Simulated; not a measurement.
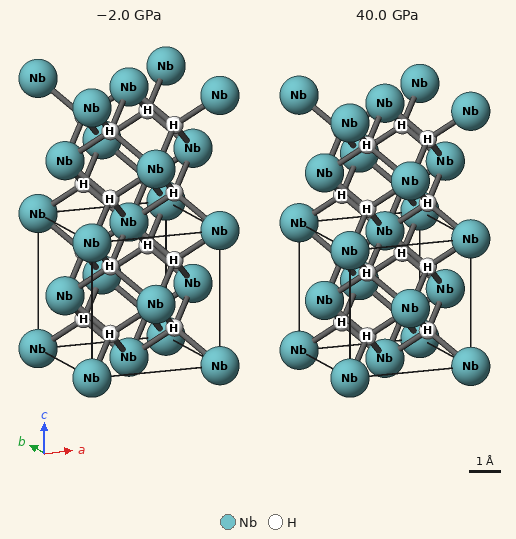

A crystal of NbH₂ (set up in Fm-3m), relaxed (cell and atoms) at several target pressures. The picture shows the first and the last member. Style: ball-and-stick. Shown: the conventional cell (4 times the calculation's cell), repeated 1 × 1 × 2 with one cell outlined, slightly off an axis. Lengths and directions refer to the drawn axes.

Computed with an electronic-structure code: DFT PBE, scalar-relativistic, plane waves, PAW. Settings: plane-wave cutoff 420 eV; k-point mesh 16 × 16 × 16; occupations gaussian; smearing width 0.1 eV; no spin polarisation; cell and atoms relaxed; force threshold 0.008 eV/Å.

```
pressure (GPa)  volume (Å³/atom)  a (Å)
          −2.0             7.993  4.578
           0.0             7.901  4.560
           2.0             7.816  4.543
           5.0             7.691  4.519
          10.0                 ?      ?
          20.0             7.201  4.421
          40.0             6.724  4.321
```

Question: Estimate the missing row from the others, and compare with the calculation.

Answer: Murnaghan's form V = V₀(1 + B′P/B₀)^(−1/B′), with V₀ = 7.901 Å³ from the row at zero pressure, fits the other rows with B₀ = 179 GPa and B′ = 3.88 (largest miss 0.003 Å³). At 10.0 GPa it gives 7.901 × (1 + 3.88 × 10.0/179)^(−1/3.88) = 7.511 Å³ per atom. The calculation gives 7.512 Å³/atom (a = 4.484 Å). The estimate is 0.001 Å³/atom too low. From the first member to the last: Nb–Nb 3.237 → 3.055 Å, H–Nb 1.982 → 1.871 Å.

The whole series:

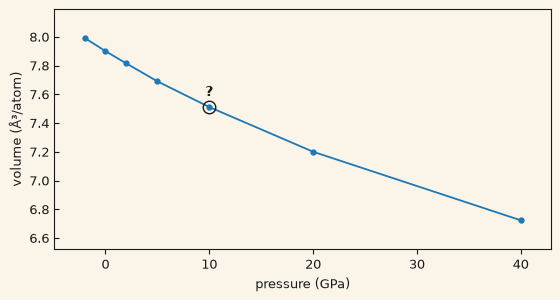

Time and hardware: 7 of the runs behind this (inputs of 3 atoms) needed 3.1 to 13 s of wall time each (median 11 s), on 1 to 4 threads of Arm Neoverse V1 (where recorded). Among them: PBE cell relaxation, 3.1 s on 4 threads. Some hosts were shared, so the times are rough. The program was a development build.
